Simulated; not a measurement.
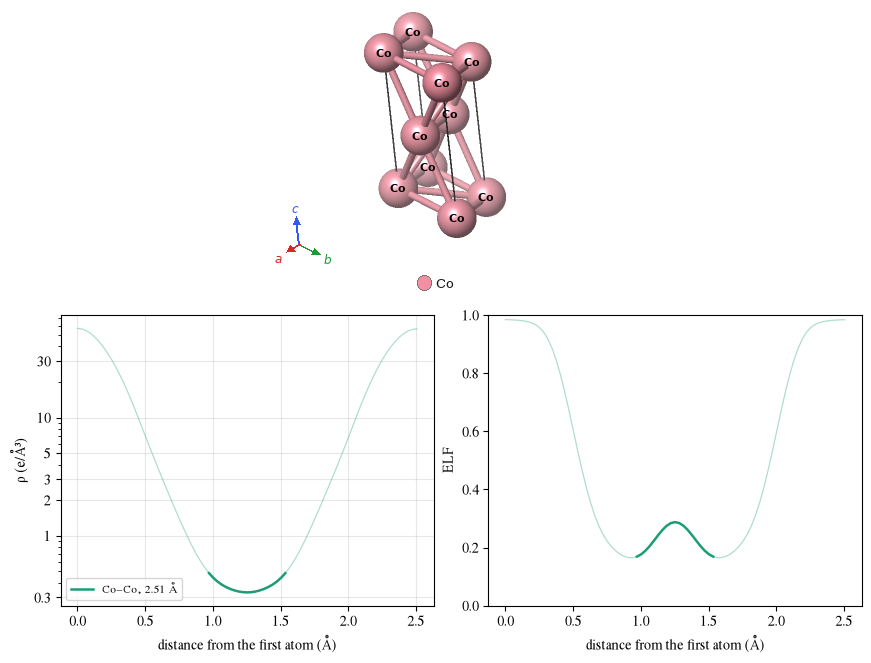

Co. Valence pseudo-density and electron localisation function along straight lines between neighbouring atoms. Thin, pale parts lie inside the atomic spheres. The structure is drawn too.

Space group Fm-3m; computed pressure about −16 GPa in this cell; computed without spin polarisation.

Theory: DFT, PBE, PAW with the program's default frozen-core files, scalar-relativistic.

The density is the valence pseudo-density of a PAW calculation; it isn't the true density close to the nuclei.

```xyz
2
Lattice="0.0000 1.7721 1.7721 -1.7721 1.7721 0.0000 -1.7721 -1.7721 3.5442" Properties=species:S:1:pos:R:3 pbc="T T T"
Co    0.0000    0.0000    0.0000
Co   -1.7721    0.0000    1.7721
```

What can be read from the curves?

Answer. Co–Co (2.51 Å): ρ is about 0.33 e/Å³ halfway; the ELF is about 0.30 at the midpoint (no localised pair shows between them).

Time and hardware: the run behind this (2 atoms in its input) took 18 s on one thread of Intel Xeon Platinum 8259CL (Skylake/Cascade Lake), with a peak memory of 0.52 GiB. The host was shared, and the program was a development build.
